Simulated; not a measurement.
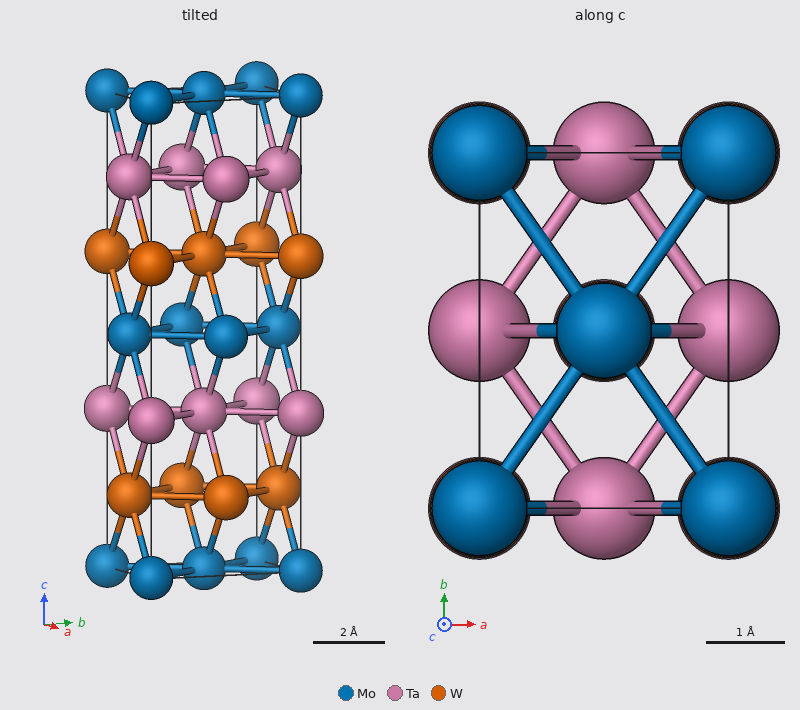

We look at a ball-and-stick model of the crystal slightly off an axis and along the c axis. One conventional unit cell is outlined, and atoms on its boundary appear in each equivalent place.

TaMoW, space group Fmm2 (No. 42), a = 3.20 Å, b = 4.57 Å, c = 13.49 Å, α = 90.00°, β = 90.00°, γ = 90.00°.

Run with an electronic-structure code, DFT PBE, scalar-relativistic, plane waves, PAW and these settings: a 420 eV plane-wave basis, k-points about 0.17 Å⁻¹ apart, Gaussian smearing of 0.05 eV, no spin polarisation.

Classify it as metallic or gapped, with the value.

Answer. A metal: bands cross the Fermi level.

Give the pressure and its sign.

Answer. The computed pressure is 2.2 GPa (compressed: it would expand).

The model was built from a structure listed in the Materials Project. Earlier steps of the study, as a rule a relaxation of our own, may have changed the cell and positions, so they can lie some per cent off the listed ones. A calculation with the program used it as input.

The PBE single point behind this (3 atoms in its input) took 7 min of wall time on 4 threads of Arm Neoverse V1, with a peak memory of 2.1 GiB. The host was shared with other jobs. The program was a development build.
